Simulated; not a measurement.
```cif
data_structure
_symmetry_space_group_name_H-M 'P 1'
_symmetry_Int_Tables_number 1
_cell_length_a 4.4630
_cell_length_b 4.4630
_cell_length_c 13.8321
_cell_angle_alpha 90.000
_cell_angle_beta 90.000
_cell_angle_gamma 90.000
_cell_volume 275.52
loop_
_atom_site_label
_atom_site_type_symbol
_atom_site_fract_x
_atom_site_fract_y
_atom_site_fract_z
_atom_site_occupancy
Sr1 Sr 0.00000 0.00000 0.00000 1
Sr2 Sr 0.50000 0.50000 0.50000 1
Sr3 Sr 0.00000 0.50000 0.25000 1
Sr4 Sr 0.50000 0.00000 0.75000 1
Si1 Si 0.00000 0.00000 0.41906 1
Si2 Si 0.50000 0.50000 0.91906 1
Si3 Si 0.50000 0.00000 0.16906 1
Si4 Si 0.00000 0.50000 0.66906 1
Si5 Si 0.50000 0.00000 0.33094 1
Si6 Si 0.00000 0.50000 0.83094 1
Si7 Si 0.50000 0.50000 0.08094 1
Si8 Si 0.00000 0.00000 0.58094 1
```

Space group I4₁/amd; changed on purpose from its base cell (shift of Si3 along [0 0 1], its symmetry partners moved alike: +0.050 A in the relaxed cell; c/a of the conventional cell at fixed volume 3.0993); not relaxed (largest force 1.0 eV/Å).

These are results of DFT PBE, scalar-relativistic, plane waves, PAW, not measurements.

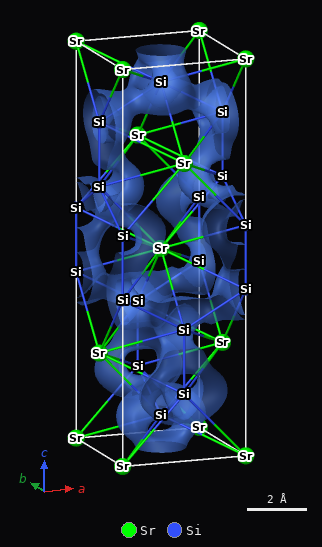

SrSi$_{2}$. Isosurface of the ELF at 0.7 (blue), seen slightly off an axis. Core shells and regions of very low density are left out. Sticks mark near contacts.

Q: Where are the electrons localised?

A: The surface consists of one network that runs through the whole crystal, counted in one cell of 12 atoms. Regions shared between cells count once.

Values along the shortest contacts:
Si–Si (2.24 Å): the ELF peaks at about 0.90 between the atoms. Sr–Si (3.23 Å): the ELF peaks at about 0.80 in the valence shell of Si, 1.0 Å from its nucleus, and drops to about 0.10 between the two atoms.

The PBE single point behind this (6 atoms in its input) took 22 s on 4 threads of Arm Neoverse N1, with a peak memory of 0.72 GiB. Command: `dft run input.yaml --threads 4 --pin off --max-ram 8192MiB --backend cpu --events-out ev --progress --plain --runs-dir out`. The host was shared, so the time is rough. The program was a development build.
